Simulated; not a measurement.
# ZnS: what the fields show

Input

```
crystal:
  lattice:
    - [1.9030712007, 1.09873867, 9.3519478348]
    - [-1.9030712007, 1.09873867, 9.3519478348]
    - [0.0, -2.19747734, 9.3519478348]
  atoms:
    - { symbol: Zn, position: [0.99997114, 0.99997114, 0.99997114] }
    - { symbol: Zn, position: [0.22226941, 0.22226941, 0.22226941] }
    - { symbol: Zn, position: [0.44461344, 0.44461344, 0.44461344] }
    - { symbol: S, position: [0.08326717, 0.08326717, 0.08326717] }
    - { symbol: S, position: [0.5278423, 0.5278423, 0.5278423] }
    - { symbol: S, position: [0.30536254, 0.30536254, 0.30536254] }
basis:
  ecutwfc: 500
kpoints:
  mp_grid: { grid: [6, 6, 6] }
hamiltonian:
  xc: r2scan
scf:
  occupations: { method: gaussian, width: 0.02 }
output:
  forces: true
  stress: true
  eigenvalues: true
  write_density: true
  write_potential: true
  elf: true
  volumetric_format: npy
relax:
  adjacent_minimum: "off"
  f_tol: 0.005
  max_steps: 80
  cell: { stress_tol: 0.05 }
```

Launched as:

```sh
dft run input.yaml --threads 2 --pin off --max-ram 5120MiB --backend cpu --events-out ev --progress --plain --runs-dir out
```

Below, planes, directions and counts refer to the conventional cell (a = 3.81 Å, b = 3.81 Å, c = 28.06 Å, α = 90.00°, β = 90.00°, γ = 120.00°).

The fields are those of the run's last geometry, not of the input's.

Space group R3m; a cell that goes back to a database of computed crystals (as listed there, or changed since), not necessarily the ambient phase.

The calculation used an electronic-structure code, DFT r2SCAN, scalar-relativistic, plane waves, PAW.

The density is the valence pseudo-density of a PAW calculation; it isn't the true density close to the nuclei.

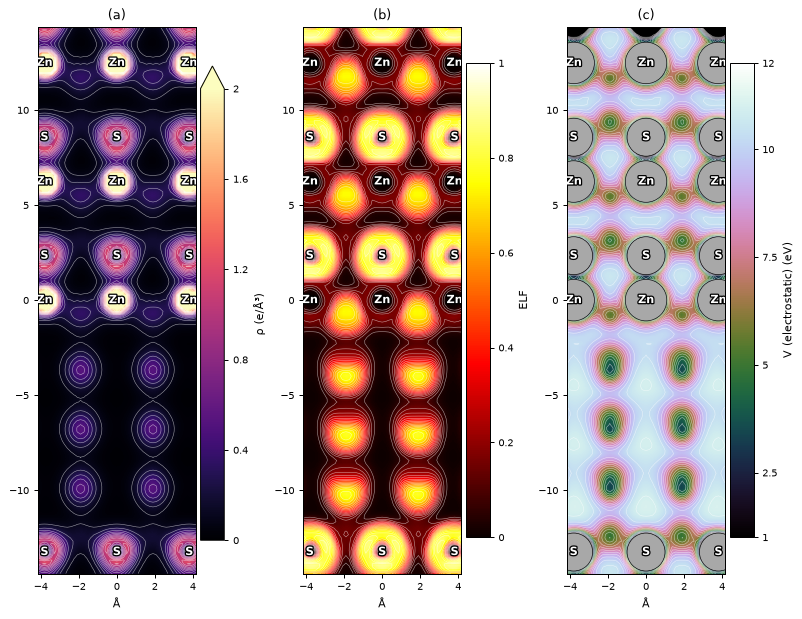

Figure 1. (a) valence charge density (pseudo); (b) electron localisation function; (c) electrostatic potential energy of an electron on the (010) plane of the conventional cell. Grey discs cover the atomic cores in the potential map.

What do the fields say about this system?

Atoms in the plane: Zn and S.
Zn–S (2.34 Å): the density is about 0.51 e/Å³ at the midpoint; the ELF peaks at about 0.90 in the valence shell of S, 0.9 Å from its nucleus, and is about 0.60 at the midpoint.
Between the atoms the lowest density in this plane is 0.01 e/Å³.
Outside the cores the potential energy rises away from the atoms and is highest about 2.3 Å from the nearest atoms; its zero is arbitrary.

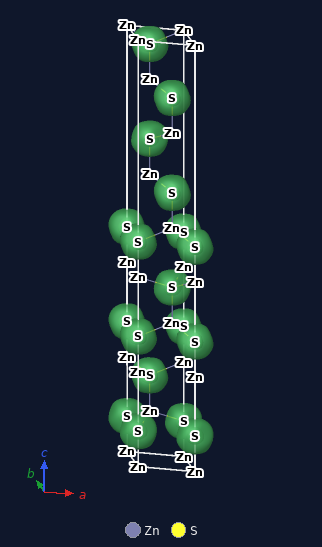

Figure 2. Isosurface of the ELF at 0.7 (green), seen slightly off an axis. Only the valence region is drawn (cores and ρ < 0.01 e/Å³ removed). Sticks mark near contacts.

Describe the localisation domains.

The surface consists of nine regions wrapped around S (the valence shell of each), counted in one cell of 18 atoms. Any copies at cell faces, edges or corners count once.


Zn–S (2.33 Å): the ELF peaks at about 0.90 in the valence shell of S, 0.8 Å from its nucleus, and is about 0.60 at the midpoint.

Metal or insulator at this level of theory?

It is gapped, with a Kohn–Sham gap of 2.8 eV at the computed k-points, an upper bound to the gap of this method.
